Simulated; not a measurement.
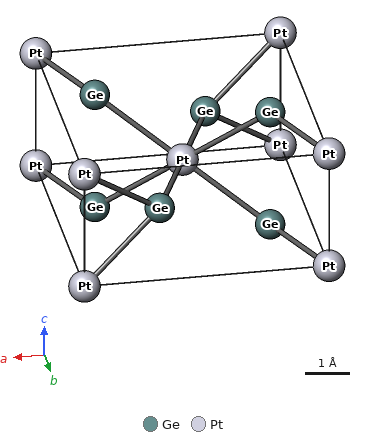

Normal modes of a crystal of Ge2Pt, space group Pnnm (No. 58), at the zone centre. The picture is a ball-and-stick view of the cell of the calculation, seen from a free direction.

Computed with DFT PBEsol, scalar-relativistic, plane waves, PAW. (plane-wave cutoff 420 eV; k-point mesh 6 × 6 × 12; occupations fermi dirac; smearing width 0.15 eV; no spin polarisation)

The frequencies depend somewhat on the k-mesh and the smearing.

### Give the spectrum at this point.

The calculation's cell holds 6 atoms, so there are 15 optical modes, in 14 levels when close ones are counted together. No level is unstable.

```csv
level,symmetry,frequency (cm⁻¹),activity
1,A_u,74,silent
2,B₂u,92,infrared-active
3,two close modes,103,not assigned
4,B₃g,104,Raman-active
5,A_u,121,silent
6,B₁u,128,infrared-active
7,B₂u,149,infrared-active
8,B₃u,151,infrared-active
9,A_g,195,Raman-active
10,B₃u,222,infrared-active
11,B₂u,223,infrared-active
12,B₁g,230,Raman-active
13,A_g,231,Raman-active
14,B₁g,252,Raman-active
```

In this calculation the crystal has no gap, so free carriers would screen its infrared response.

The modes drawn as arrows, 6 of the levels:

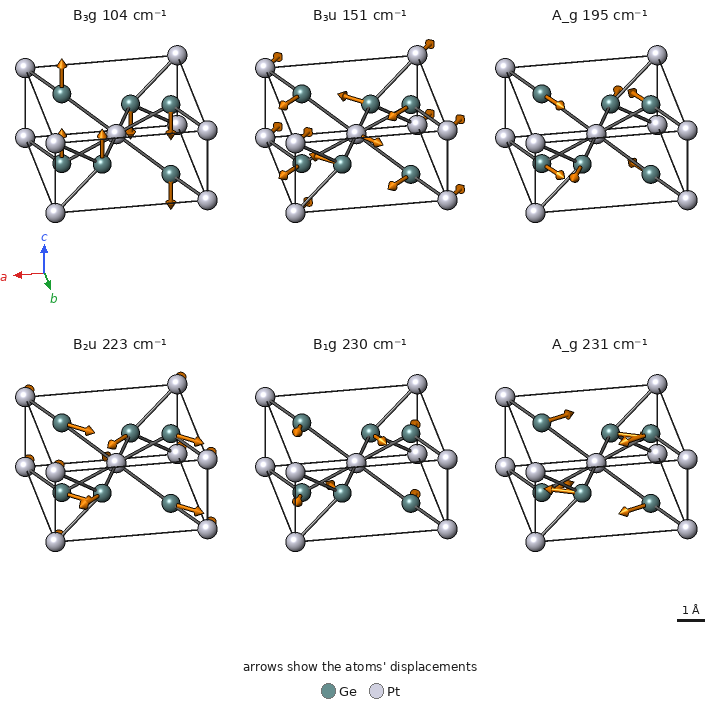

Time and hardware: the PBEsol phonon run behind this took 6.5 min on 2 threads of Arm Neoverse V1, with a peak memory of 2.5 GiB. Launch command: `dft run input.yaml --threads 2 --pin off --max-ram 7168MiB --backend cpu --events-out ev --progress --plain --runs-dir out`. The host was shared, and the program was a development build.
